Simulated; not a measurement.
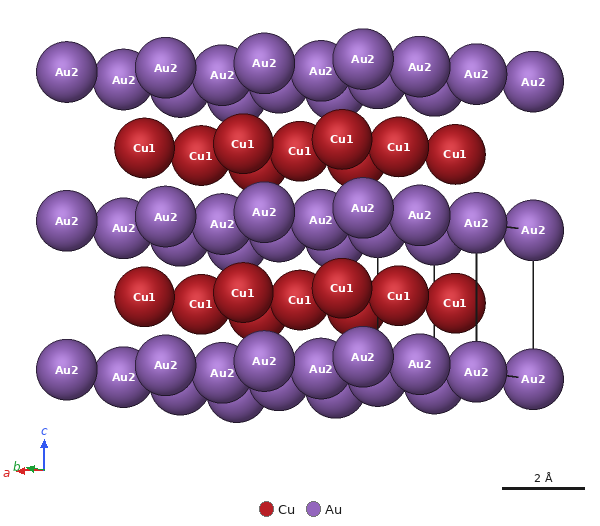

The starting point is a symmetric starting cell of CuAu. The picture is a spheres-only view of the cell of the calculation, repeated 3 × 3 × 2 with one cell outlined, seen from a free direction.

These are results of DFT LDA, scalar-relativistic, plane waves, PAW, not measurements. Set-up: plane-wave cutoff 420 eV; k-point mesh 16 × 16 × 12; occupations gaussian; smearing width 0.1 eV; no spin polarisation.

Now this is done to it. All lengths are scaled by −0.7 % (volume −2.2 %), the atoms keeping their fractional coordinates. No relaxation follows. The starting cell wasn't computed here and needn't be at equilibrium, so the pressure needn't be due to the change alone.

> What does the calculation give for the changed structure?

The pressure is −3.7 GPa (not all of it need come from the change, since the unchanged cell can be under pressure at this level too). The principal stresses (compression positive) are −4.5 GPa along c and −3.3 GPa across it. All forces vanish by symmetry. Among the bonded contacts that change: Cu–Cu 2.800 → 2.780 Å, Au–Au 2.800 → 2.780 Å, Au–Cu 2.699 → 2.680 Å. The space group stays P4/mmm (No. 123).

Timing: the LDA single point behind this (2 atoms in its input) took 22 s (wall time) on one thread (processor not recorded). Command: `dft run input.yaml --threads 1 --pin off --max-ram 1331MiB --backend cpu --events-out ev --progress --plain --runs-dir out`. The program was a development build.
